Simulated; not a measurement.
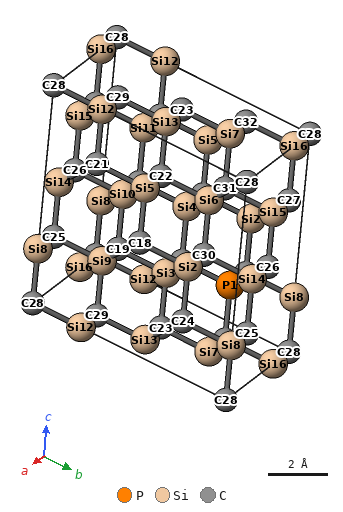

A defect cell of composition Si$_{15}$PC$_{16}$, before the relaxation. Style: ball-and-stick. Shown: the cell of the calculation, slightly off an axis.

Theory: DFT PBEsol, scalar-relativistic, plane waves, PAW.

Input file:
```yaml
crystal:
  lattice:
    - [-4.3567947592, -4.3567947592, 4.3567947592]
    - [4.3567947592, -4.3567947592, -4.3567947592]
    - [4.3567947592, 4.3567947592, 4.3567947592]
  atoms:
    - { symbol: P, position: [0.25, 0.75, 0.25], spin: 0.2 }
    - { symbol: Si, position: [0.0, 0.75, 0.5] }
    - { symbol: Si, position: [0.5, 0.5, 0.25] }
    - { symbol: Si, position: [0.25, 0.5, 0.5] }
    - { symbol: Si, position: [0.0, 0.5, 0.75] }
    - { symbol: Si, position: [0.75, 0.75, 0.75] }
    - { symbol: Si, position: [0.5, 0.75, 0.0] }
    - { symbol: Si, position: [0.0, 0.0, 0.25] }
    - { symbol: Si, position: [0.75, 0.25, 0.25] }
    - { symbol: Si, position: [0.5, 0.25, 0.5] }
    - { symbol: Si, position: [0.25, 0.25, 0.75] }
    - { symbol: Si, position: [0.0, 0.25, 0.0] }
    - { symbol: Si, position: [0.75, 0.5, 0.0] }
    - { symbol: Si, position: [0.75, 0.0, 0.5] }
    - { symbol: Si, position: [0.5, 0.0, 0.75] }
    - { symbol: Si, position: [0.25, 0.0, 0.0] }
    - { symbol: C, position: [0.25, 0.5, 0.25], spin: 0.2 }
    - { symbol: C, position: [0.0, 0.5, 0.5] }
    - { symbol: C, position: [0.5, 0.25, 0.25] }
    - { symbol: C, position: [0.25, 0.25, 0.5] }
    - { symbol: C, position: [0.0, 0.25, 0.75] }
    - { symbol: C, position: [0.75, 0.5, 0.75] }
    - { symbol: C, position: [0.5, 0.5, 0.0] }
    - { symbol: C, position: [1.0, 0.75, 0.25], spin: 0.2 }
    - { symbol: C, position: [0.75, 0.0, 0.25] }
    - { symbol: C, position: [0.5, 0.0, 0.5], spin: 0.2 }
    - { symbol: C, position: [0.25, 0.0, 0.75] }
    - { symbol: C, position: [0.0, 0.0, 0.0] }
    - { symbol: C, position: [0.75, 0.25, 0.0] }
    - { symbol: C, position: [0.75, 0.75, 0.5] }
    - { symbol: C, position: [0.5, 0.75, 0.75] }
    - { symbol: C, position: [0.25, 0.75, 0.0], spin: 0.2 }
  host:
    lattice:
      - [0.0, 2.1783973796, 2.1783973796]
      - [2.1783973796, 0.0, 2.1783973796]
      - [2.1783973796, 2.1783973796, 0.0]
    atoms:
      - { symbol: Si, position: [0.25, 0.25, 0.25] }
      - { symbol: C, position: [0.0, 0.0, 0.0] }
basis:
  ecutwfc: 420
  xc_grid: 2
kpoints:
  mp_grid: { grid: [2, 2, 2], shift: [0.5, 0.5, 0.5] }
hamiltonian:
  xc: pbesol
scf:
  occupations: { method: gaussian, width: 0.02 }
  lower_state_search: "off"
output:
  forces: true
  stress: false
  eigenvalues: true
  populations: true
  charged_corrections:
    defect_position: [0.25, 0.75, 0.25]
    epsilon: [[10.4361, 0.0, 0.0], [0.0, 10.4361, 0.0], [0.0, 0.0, 10.4361]]
  write_density: true
  write_potential: true
  elf: true
  volumetric_format: npy
magnetization:
  spin_polarized: true
relax:
  adjacent_minimum: "off"
  f_tol: 0.03
  max_steps: 40
```

Run as
```bash
dft run input.yaml --threads 8 --pin off --max-ram 16384MiB --backend cpu --events-out ev --progress --plain --runs-dir out
```

> What does the optimiser find from here?

The energy falls by 0.231 eV per cell of the calculation in 3 geometry steps. Largest force component: 0.82 eV/Å at the start, 0.028 eV/Å at the end. The largest moves, 0.063 Å, are those of C17, C24, C26 and C32. C32 goes along +c. By element the largest moves are C 0.063 Å, Si 0.018 Å. P stays in place. The cell stays as it was. Near-neighbour distances that change, for instance: P1–C17 1.887 → 1.824 Å, Si10–C26 1.887 → 1.921 Å, Si10–C19 1.887 → 1.877 Å.

After the run, drawn alike:

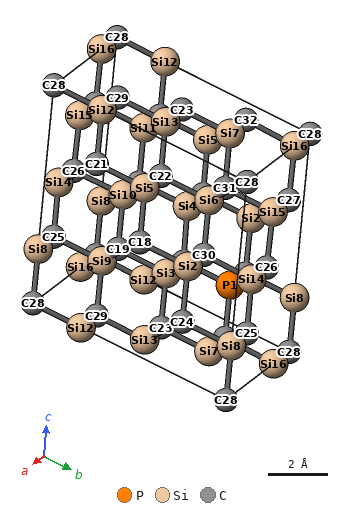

Limits of the set-up: the k-point mesh is coarse for a cell with partly filled bands; the periodic images lie only 7.5 Å apart, so the values are limited by the cell's size.

Cost: the PBEsol relaxation behind this (32 atoms in its input) needed 25 s (wall time) on 8 threads of Arm Neoverse N1, with a peak memory of 0.95 GiB. The machine was shared, so the time is rough. The program was a development build.
